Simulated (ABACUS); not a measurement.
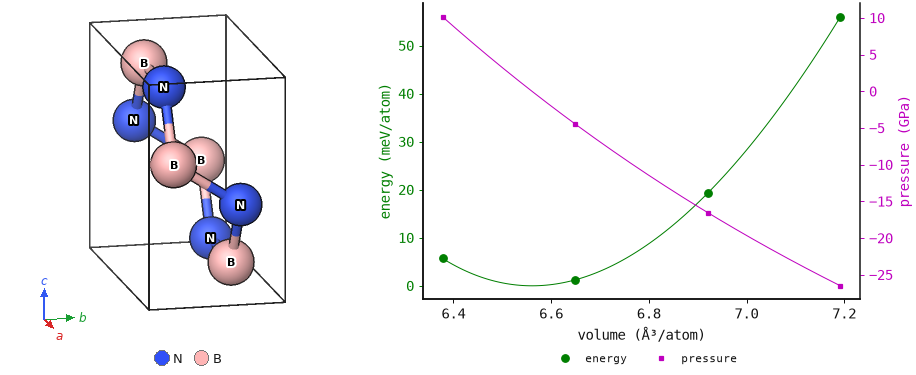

Plotted: energy and pressure against volume for BN, space group Pnma (No. 62). The conventional cell is drawn beside the plot.

Starting cell:
```cif
data_structure
_symmetry_space_group_name_H-M 'P 1'
_symmetry_Int_Tables_number 1
_cell_length_a 4.8801
_cell_length_b 2.5915
_cell_length_c 4.2920
_cell_angle_alpha 90.000
_cell_angle_beta 90.000
_cell_angle_gamma 90.000
_cell_volume 54.28
loop_
_atom_site_label
_atom_site_type_symbol
_atom_site_fract_x
_atom_site_fract_y
_atom_site_fract_z
_atom_site_occupancy
N1 N 0.32113 0.75000 0.10649 1
N2 N 0.67887 0.25000 0.89351 1
N3 N 0.17887 0.25000 0.60649 1
N4 N 0.82113 0.75000 0.39351 1
B1 B 0.34041 0.25000 0.90710 1
B2 B 0.15959 0.75000 0.40710 1
B3 B 0.84041 0.25000 0.59290 1
B4 B 0.65959 0.75000 0.09290 1
```

Computed with ABACUS 3.10.1: DFT in plane waves or numerical atomic orbitals with pseudopotentials, no spin polarisation; energies at scaled volumes of the given cell, shape and fractions fixed, counted from the fit's minimum, third-order Birch-Murnaghan fit. Level: LDA.

```
         setting                                 value
          k mesh                                 5×8×5
     occupations                           Fermi–Dirac
  smearing width                               0.05 eV
      potentials  PseudoDojo NC SR 0.4.1 LDA stringent
     wave cutoff                               1143 eV
  density cutoff                               4572 eV
program settings                              basis pw
```

> How stiff is the solid, and where is its volume at rest?

A third-order Birch–Murnaghan fit gives V0 = 6.56 Å³/atom, B0 = 341 GPa and B′ = 3.6.

> How does the pressure vary with volume?

It falls from 10.13 GPa at volume 6.3779 Å³/atom to −26.51 GPa at 7.1921 Å³/atom, and changes sign near 6.57 Å³/atom.

Keep in mind: shape and atomic fractions are frozen while scaling, which makes layered, chain and framework solids too stiff.

Run times: 4 of the runs behind this (LDA equation of state; inputs of 8 atoms) took 15 to 20 s of wall time each, on 4 MPI ranks of Intel Xeon 6975P-C (Granite Rapids). The hosts were shared with other jobs, which can slow a run.
